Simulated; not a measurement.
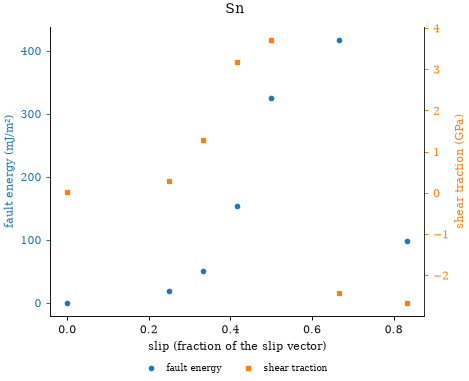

The plot gives the computed fault energy and shear traction against slip for Sn, space group I4/mmm (No. 139).

Structure:
```xyz
4
Lattice="-1.7544 1.7546 -2.1675 -1.7544 -1.7546 2.1675 0.0000 7.0185 8.6700" Properties=species:S:1:pos:R:3 pbc="T T T"
Sn    0.0000    6.1411    7.5862
Sn   -1.7544    0.8773    1.0837
Sn    0.0000    2.6319    3.2512
Sn   -1.7544    4.3865    5.4187
```

How it was computed, with an electronic-structure code: rigid slide of a crystal across a plane by tilting cell vector c, one fault a cell, unrelaxed, by plane-wave density functional theory with PAW datasets, free energies less that of the undisturbed cell; scalar-relativistic. Level: PBE with D3(BJ), no spin polarisation.

```tsv
setting	value
wave cutoff	420 eV
k mesh	20×20×6
occupations	Gaussian
smearing width	0.15 eV
k shift	(0, 0, 0) (mesh steps)
start	relaxed
height of the cut	0 (fraction of cell vector c)
slip vector	(1, -1) (multiples of cell vectors a and b)
```

The points at slip 0.0833 and 0.1667 are left out of the plot. What values does the calculation give there?

| slip (fraction of the slip vector) | fault energy (mJ/m²) | shear traction (GPa) |
| --- | --- | --- |
| 0.0833 | 6.6 | 0.16 |
| 0.1667 | 11.7 | 0.08 |

Timing: 9 of the runs behind this (PBE+D3(BJ) single point; inputs of 4 atoms) took 54 to 75 s of wall time each (median 55 s), on 2 threads of Arm Neoverse V2. Launch command: `dft run input.yaml --threads 2 --pin off --max-ram 5120MiB --backend cpu --events-out ev --progress --plain --runs-dir out`. The hosts were shared with other jobs. The program was a development build.
